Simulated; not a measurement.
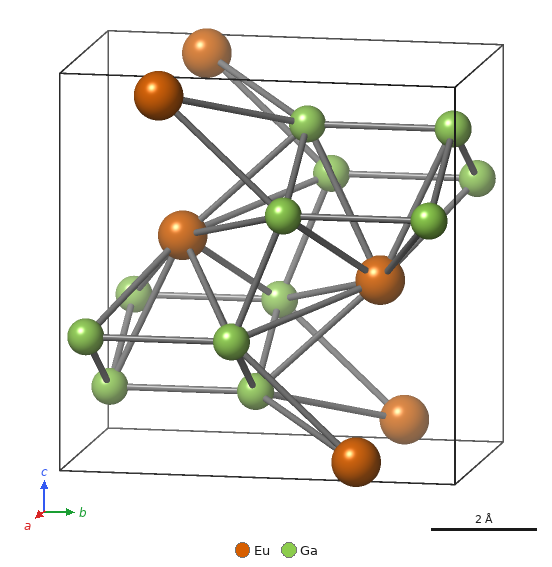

View slightly off an axis, drawn as a ball-and-stick model. The conventional unit cell is drawn as a box. Cell: a = 4.72 Å, b = 7.75 Å, c = 7.76 Å, α = 90.00°, β = 90.00°, γ = 90.00°.

The picture shows a measured structure from the Crystallography Open Database, scaled to 104.9 % of the listed volume; the geometry isn't optimised. It went into a calculation with the program.

Question: What can be read from this drawing?

Answer: This is EuGa₂. Space group: Imma (No. 74). Lattice: body-centred orthorhombic. With Z = 4, the cell contains 4 Eu, 8 Ga. Eu is coordinated by twelve Ga at about 3.2 to 3.5 Å. Ga bonds to six Eu and four Ga (about 3.2 to 3.5 Å to Eu, 2.7 to 2.9 Å to Ga). The bonds build a three-dimensional framework.

The numbers come from DFT, PAW plane waves, PBE+U, using wavefunction cutoff 420 eV, k-points about 0.26 Å⁻¹ apart, Gaussian smearing of 0.15 eV, U_eff = 4.79 eV on Eu f, collinear spins.

Question: Which atoms carry magnetic moments in this run, and how do they order?

Answer: The state reached is ferromagnetic. Sizes: Eu 6.9 μB; net moment 28.3 μB in the run's cell of 12 atoms.

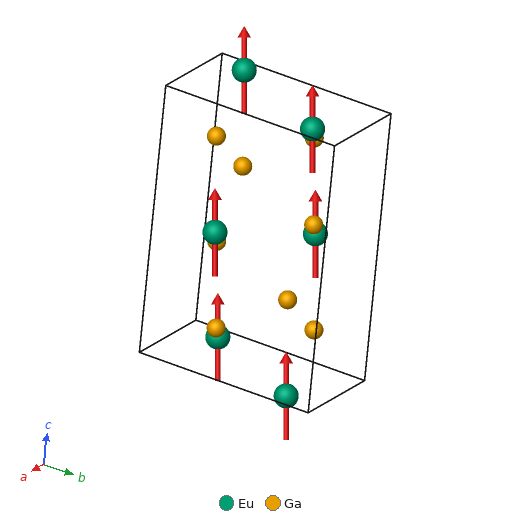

Site moments above 0.25 μB as arrows, small induced ones on non-metal atoms left out (red along the largest or up, blue against, purple across). The run's cell of 12 atoms is drawn in a reduced setting, so axes and origin can differ from the first picture.

Question: Does it come out as a metal, or with a gap?

Answer: A metal: bands cross the Fermi level.

Question: What net charge does each kind of atom have (Bader)?

Answer: Eu +1.10 e; Ga -0.55 e.

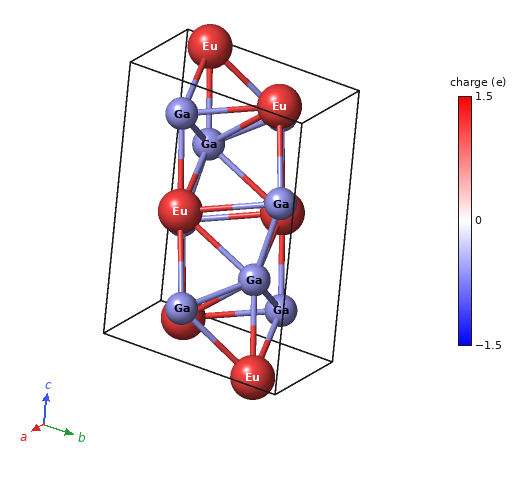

The atoms coloured by those charges. The run's cell of 12 atoms is drawn in a reduced setting, so axes and origin can differ from the first picture.

Question: Does the calculation find this structure at rest?

Answer: No. The largest force is 0.05 eV/Å, on Eu. The pressure is -1.0 GPa, so the cell would contract.

The run behind this (12 atoms in its input) took 7.2 min (wall time) on 2 threads (processor not recorded). The program was a development build.
